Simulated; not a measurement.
RbCaH$_{3}$

Input

```
crystal:
  lattice:
    - [4.547, 0.0, 0.0]
    - [0.0, 4.547, 0.0]
    - [0.0, 0.0, 4.547]
  atoms:
    - { symbol: Rb, position: [0.0, 0.0, 0.0] }
    - { symbol: Ca, position: [0.4340224324, 0.5, 0.5] }
    - { symbol: H, position: [0.0, 0.5, 0.5] }
    - { symbol: H, position: [0.5, 0.0, 0.5] }
    - { symbol: H, position: [0.5, 0.5, 0.0] }
basis:
  ecutwfc: 420
kpoints:
  mp_grid: { grid: [6, 6, 6] }
hamiltonian:
  xc: lda
scf:
  occupations: { method: gaussian, width: 0.05 }
output:
  forces: true
  stress: true
  eigenvalues: true
  write_density: true
  write_potential: true
  elf: true
  volumetric_format: npy
```

Run with:

```sh
dft run input.yaml --threads 1 --pin off --max-ram 2560MiB --backend cpu --events-out ev --progress --plain --runs-dir out
```

Below, planes, directions and counts refer to the conventional cell (a = 4.55 Å, b = 4.55 Å, c = 4.55 Å, α = 90.00°, β = 90.00°, γ = 90.00°).

Space group P4mm; changed on purpose from its base cell (atom 2 (Ca) moved by (-0.300, +0.000) A along x and y); not relaxed (largest force 1.8 eV/Å).

The calculation used DFT LDA, scalar-relativistic, plane waves, PAW.

Q: Predict the valence pseudo-density and electron localisation function between the atoms.

A: Ca–H (1.97 Å): the density is about 0.49 e/Å³ at the midpoint; the ELF climbs to about 1 towards the hydrogen; an ionic contact to a hydride ion.
Rb–H (3.22 Å): the density is about 0.06 e/Å³ at the midpoint; the ELF climbs to about 1 towards the hydrogen.

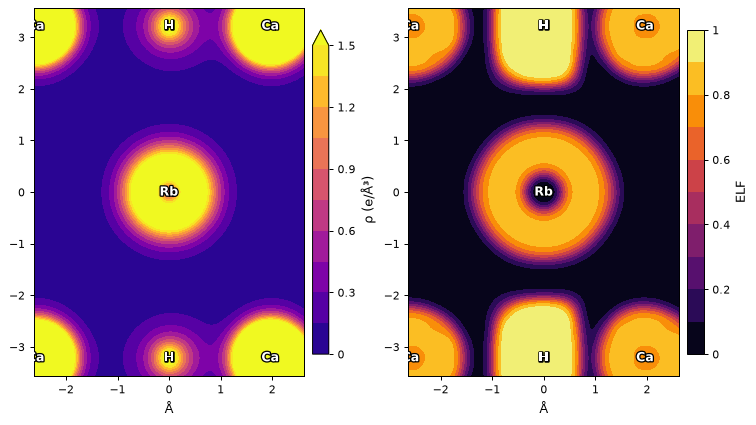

Computed valence pseudo-density and electron localisation function on the (11̄0) plane of the conventional cell, in this order. 

The density is the valence pseudo-density of a PAW calculation; it isn't the true density close to the nuclei.

The LDA single point behind this (5 atoms in its input) took 12 s of wall time on one thread of Arm Neoverse N1, with a peak memory of 0.35 GiB. The host was shared, and the program was a development build.
